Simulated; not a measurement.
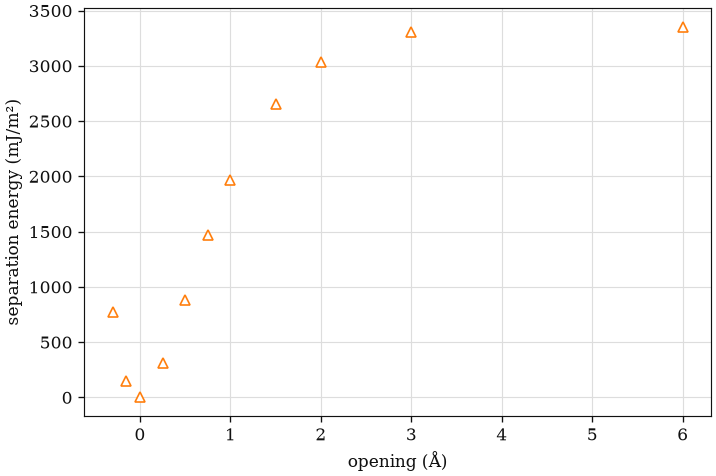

The picture above shows the separation energy against opening.

How it was computed, with an electronic-structure code: rigid opening of a crystal across a plane by lengthening cell vector c along the normal, one cut a cell, unrelaxed, by plane-wave density functional theory with PAW datasets, free energies less that of the undisturbed cell; scalar-relativistic. Level: PBEsol, no spin polarisation.

Question: For which of these solids was it computed?
A. ZrS, Fm-3m (No. 225), 17.2 Å³/atom
B. Cu, I4/mmm (No. 139), 11.5 Å³/atom
C. Mo, Im-3m (No. 229), 15.5 Å³/atom

Answer: B, Cu: separation energy from 0.0 mJ/m² to 3355.9 mJ/m². The others give: Mo, separation energy from 0.0 mJ/m² to 6464.4 mJ/m²; ZrS, separation energy from 0.0 mJ/m² to 2491.2 mJ/m².

For Cu, limits of the calculation: reference crystal is not relaxed.

For Mo, limits of the calculation: reference crystal is not relaxed.

Run times: 28 of the runs behind this (PBEsol single point; inputs of 4 to 12 atoms) took 16 to 64 s of wall time each (median 27 s), on 2 threads of various Intel Xeon processors. The hosts were shared with other jobs. The program was a development build.
